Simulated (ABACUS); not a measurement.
# TiNi: 7 runs along one coordinate

System: TiNi (Pm-3m, 2 atoms in the cell).
Method: Kohn-Sham DFT of a periodic cell, PBE, PseudoDojo NC SR 0.4.1 PBE standard, spin-polarised (ABACUS 3.10.1).

The 7 runs differ only in the geometry, by an even scaling of the cell at fixed fractional positions. The structure derives from a Materials Project entry.

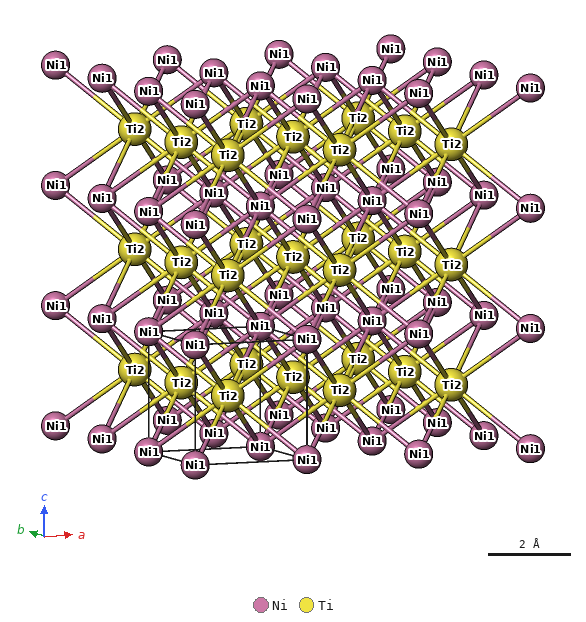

Figure 1. The structure of run 4 (ball-and-stick view of the cell of the calculation, repeated 3 × 3 × 3, seen slightly off an axis; atoms are numbered from 1 in the order of the input).

**Input file of run 4**
```
INPUT_PARAMETERS
suffix              TiNi
calculation         scf
basis_type          pw
pseudo_dir          ./
symmetry            1
dft_functional      pbe
ecutwfc             98
pseudo_rcut         10
nspin               2
nbands              20
ks_solver           dav
smearing_method     fd
smearing_sigma      0.00367493
scf_thr             1e-08
scf_nmax            100
mixing_type         broyden
mixing_beta         0.4
cal_force           1
cal_stress          1
kpar                4
```

**File STRU of run 4**
```
ATOMIC_SPECIES
Ni 58.6934 Ni.upf
Ti 47.8670 Ti.upf

LATTICE_CONSTANT
1.8897261246

LATTICE_VECTORS
2.9880661300 0.0000000000 0.0000000000
0.0000000000 2.9880661300 0.0000000000
0.0000000000 0.0000000000 2.9880661300

ATOMIC_POSITIONS
Direct

Ni
0.0
1
0.0000000000 0.0000000000 0.0000000000 1 1 1 mag 1

Ti
0.0
1
0.5000000000 0.5000000000 0.5000000000 1 1 1 mag 1
```

**File KPT of run 4**
```
K_POINTS
0
Gamma
9 9 9 0 0 0
```

Command:
```bash
OMP_NUM_THREADS=1 mpirun -np 4 abacus > log
```

Run 5 differs from it as follows:
```diff
-2.9880661300 0.0000000000 0.0000000000
-0.0000000000 2.9880661300 0.0000000000
-0.0000000000 0.0000000000 2.9880661300
+3.0078552241 0.0000000000 0.0000000000
+0.0000000000 3.0078552241 0.0000000000
+0.0000000000 0.0000000000 3.0078552241
```

**Results, with one run withheld**

```tsv
run	volume per atom (Å³)	free energy per atom, from the lowest run given (meV)	pressure (GPa)
1	12.539	50.93	16.16
2	12.806	27.75	11.67
3	13.073	11.74	7.60
4	13.340	2.18	3.90
5	13.606	?	?
6	13.873	0.00	−2.38
7	14.140	6.28	−5.10
```

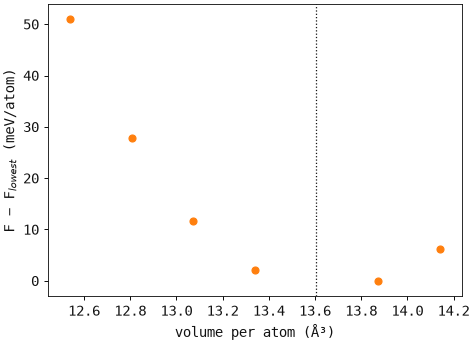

Figure 2. Free energy per atom of the runs given; the dotted line marks run 5.

Fit the runs given and predict run 5.

A cubic polynomial in V^(−2/3) (the Birch–Murnaghan form), fitted to the 6 runs given, misses them by at most 0.01 meV per atom. With x = V^(−2/3) − 0.17836 Å⁻², it reads F = 3.9328 + 3328 x + 4.9881e+05 x² + 2.9731e+05 x³ (meV per atom). At run 5 it gives −1.53 meV per atom, and the run itself gives −1.54. The slope of the fit gives a pressure −dF/dV of 0.61 GPa there, and the run prints 0.59 GPa. The fit has its minimum at 13.658 Å³ per atom, where V d²F/dV² gives 158 GPa: the bulk modulus at this level, since symmetry fixes the shape and the positions.

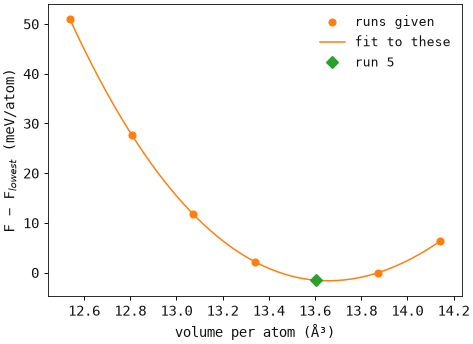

Figure 3. The fit and the withheld run.

**Some lines of the output (run 5)**
```
[...]
 E_Fermi        1.1985616070         16.3072672597
 E_Fermi        1.1988199042         16.3107815732
 E_Fermi        1.1987072160         16.3092483717
 E_Fermi        1.1986615596         16.3086271842
 E_Fermi        1.1986781038         16.3088522796
 E_Fermi        1.1986595317         16.3085995930
 E_Fermi        1.1986366024         16.3082876240
 E_Fermi        1.1986353315         16.3082703320
 E_KS(sigma->0) -454.3426185472      -6181.6484564822
 E_Fermi        1.1986574196         16.3085708568
 final etot is -6181.6634601 eV
 EFERMI = 16.308570857 eV
 TOTAL-PRESSURE: 5.944071 KBAR
 !FINAL_ETOT_IS -6181.6634600597062672 eV
```

Run times: 7 timed runs behind this (PBE equation of state; inputs of 2 atoms) needed 10 to 17 s of wall time each (median 13 s), on 4 MPI ranks of AMD EPYC 9R45 (Zen 5). The hosts were shared, so the times are rough.
